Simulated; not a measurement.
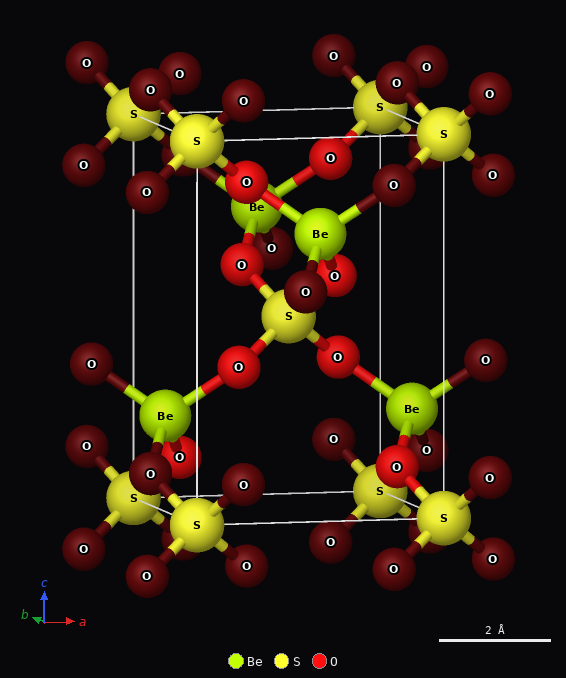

A ball-and-stick rendering, viewed slightly off an axis. The lines enclose the conventional unit cell; boundary atoms appear with their images. Bonded atoms from the next cells complete the picture, in fainter colours.

BeSO$_{4}$, space group I-4 (No. 82), a = 4.604 Å, b = 4.604 Å, c = 6.978 Å, α = 90.00°, β = 90.00°, γ = 90.00°. Starting structure: a structure as deposited in the Crystallography Open Database. Earlier steps of the study may have refined or changed the cell and positions. It was the input of a calculation with the program.

This one geometry was computed with an electronic-structure code (DFT, plane waves, PAW) at three levels of theory: LDA, r2SCAN and PBE.

Q: Which level gives the highest pressure at this volume, and what does that say about its equilibrium volume?

A: Highest: PBE (0.0 GPa), which points to the largest equilibrium volume. Lowest, with the smallest volume: LDA (-7.1 GPa). Levels within 0.5 GPa of each other can't be told apart.

Q: How does the band gap change with the level of theory?

A: LDA: a gap of 6.67 eV, indirect; PBE: a gap of 6.90 eV, indirect; r2SCAN: a gap of 7.58 eV, indirect.

Q: Collect the results in a table.

A:
| level | cutoff (eV) | k-mesh of the run's cell | gap (eV) | pressure (GPa) |
| --- | --- | --- | --- | --- |
| LDA | 420 | 8×8×8 | 6.67 | -7.1 |
| r2SCAN | 500 | 8×8×8 | 7.58 | -5.1 |
| PBE | 420 | 8×8×8 | 6.90 | 0.0 |

Gaps are taken on the k-mesh, the band path or extra points of each run.

Wall times with 6 atoms in the input: PBE single point, 2.4 min; LDA single point, 2.4 min; r2SCAN single point, 3.4 min. They ran on one thread of Arm Neoverse V2. Launch command: `dft run input.yaml --threads 1 --pin off --max-ram 2560MiB --backend cpu --events-out ev --progress --plain --runs-dir out`. This isn't a like-for-like benchmark. The hosts were shared, so the times are rough. The program was a development build.
